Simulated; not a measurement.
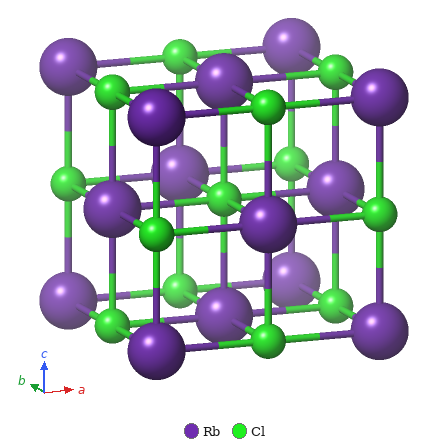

System: RbCl, space group Fm-3m (No. 225). The picture shows the conventional cell.

Structure:
```cif
data_structure
_symmetry_space_group_name_H-M 'P 1'
_symmetry_Int_Tables_number 1
_cell_length_a 4.6301
_cell_length_b 4.6301
_cell_length_c 4.6301
_cell_angle_alpha 60.000
_cell_angle_beta 60.000
_cell_angle_gamma 60.000
_cell_volume 70.19
loop_
_atom_site_label
_atom_site_type_symbol
_atom_site_fract_x
_atom_site_fract_y
_atom_site_fract_z
_atom_site_occupancy
Rb1 Rb 0.00000 0.00000 0.00000 1
Cl1 Cl 0.50000 0.50000 0.50000 1
```

Calculation: all-electron LAPW DFT, no spin polarisation; energies at scaled volumes of the given cell, shape and fractions fixed, counted from the fit's minimum, third-order Birch-Murnaghan fit. Level: PBEsol with D3(BJ).

- k mesh: 7×7×7
- occupations: fixed
- potentials: all electron LAPW, scalar relativistic
- program settings: basis error eV/atom 0.001

Predict the energy and pressure against volume. The volume takes the values 32.99, 33.69, 34.39, 35.09, 35.80, 36.50, 37.20 Å³/atom.

A third-order Birch–Murnaghan fit gives V0 = 33.14 Å³/atom, B0 = 19.5 GPa and B′ = 5.2. The energy rises from 0.04 meV/atom at volume 32.99 Å³/atom to 23.92 meV/atom at 37.20 Å³/atom. The pressure falls from 0.09 GPa at volume 32.99 Å³/atom to −1.68 GPa at 37.20 Å³/atom.

```json
{"volume (Å³/atom)": "32.99", "energy (meV/atom)": "0.04", "pressure (GPa)": "0.09"}
{"volume (Å³/atom)": "33.69", "energy (meV/atom)": "0.53", "pressure (GPa)": "-0.31"}
{"volume (Å³/atom)": "34.39", "energy (meV/atom)": "2.68", "pressure (GPa)": "-0.66"}
{"volume (Å³/atom)": "35.09", "energy (meV/atom)": "6.25", "pressure (GPa)": "-0.97"}
{"volume (Å³/atom)": "35.80", "energy (meV/atom)": "11.08", "pressure (GPa)": "-1.23"}
{"volume (Å³/atom)": "36.50", "energy (meV/atom)": "17.02", "pressure (GPa)": "-1.47"}
{"volume (Å³/atom)": "37.20", "energy (meV/atom)": "23.92", "pressure (GPa)": "-1.68"}
```

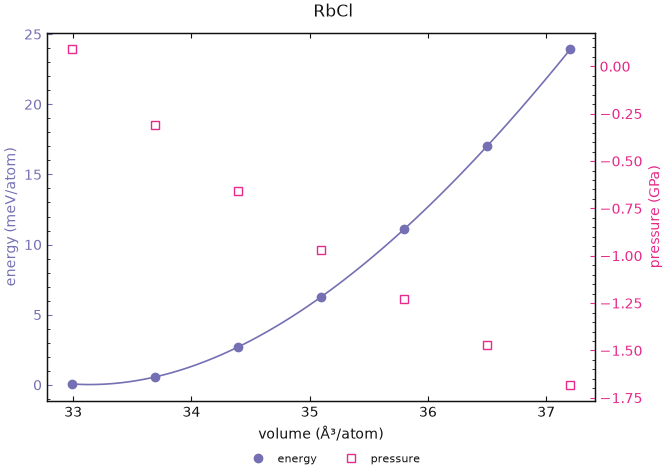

The PBEsol+D3(BJ) equation of state behind this (2 atoms in its input) took 19 s on one thread of Intel Xeon Platinum 8488C (Sapphire Rapids). The host was shared, so the time is rough. The program was a development build.
